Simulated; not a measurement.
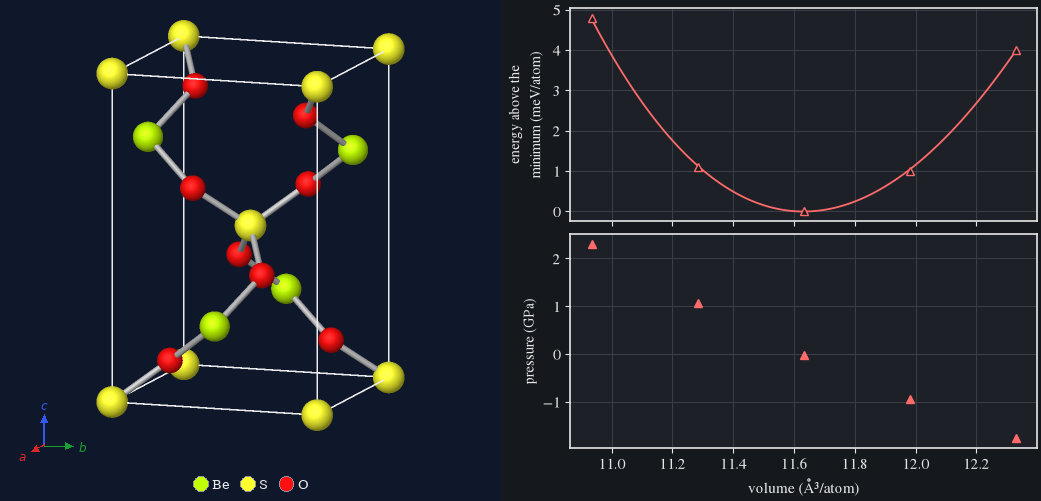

The plot gives the computed energy above the minimum and pressure against volume for BeSO₄, space group I-4 (No. 82). The conventional cell is drawn beside the plot.

Starting cell:
```cif
data_structure
_symmetry_space_group_name_H-M 'P 1'
_symmetry_Int_Tables_number 1
_cell_length_a 4.6955
_cell_length_b 4.6955
_cell_length_c 4.6955
_cell_angle_alpha 122.835
_cell_angle_beta 122.835
_cell_angle_gamma 85.156
_cell_volume 69.79
loop_
_atom_site_label
_atom_site_type_symbol
_atom_site_fract_x
_atom_site_fract_y
_atom_site_fract_z
_atom_site_occupancy
Be1 Be 0.75000 0.25000 0.50000 1
S1 S 0.00000 0.00000 0.00000 1
O1 O 0.35352 0.98280 0.09628 1
O2 O 0.01720 0.11348 0.37072 1
O3 O 0.88652 0.25724 0.90372 1
O4 O 0.74276 0.64648 0.62928 1
```

Method: third-order Birch-Murnaghan fit to density functional energies at scaled volumes of the given relaxed cell, shape and atoms relaxed at each volume (as far as symmetry leaves them free); energies count from the fitted minimum; plane waves with PAW datasets, Γ-centred k mesh. Level: r2SCAN, no spin polarisation.

```json
{"setting": "wave cutoff", "value": "500 eV"}
{"setting": "k mesh", "value": "8×8×8"}
{"setting": "occupations", "value": "Gaussian"}
{"setting": "smearing width", "value": "0.02 eV"}
```

How stiff is the solid, and where is its volume at rest?

Answer. A third-order Birch–Murnaghan fit gives V0 = 11.63 Å³/atom, B0 = 33.3 GPa and B′ = 3.6.

Read off the course of the pressure.

Answer. It falls from 2.30 GPa at volume 10.934 Å³/atom to −1.76 GPa at 12.330 Å³/atom, and changes sign near 11.63 Å³/atom.

Wall times with 6 atoms in the input, where recorded: r2SCAN cell relaxation, 2.6 min; r2SCAN fixed-volume relaxation (4 runs), 2.5 to 3 min each. They ran on one thread of Arm Neoverse V2. Launch command: `dft run input.yaml --threads 1 --pin off --max-ram 2560MiB --backend cpu --events-out ev --progress --plain --runs-dir out`. The times give a sense of scale, and aren't a controlled comparison. The hosts were shared, so the times are rough. The program was a development build.
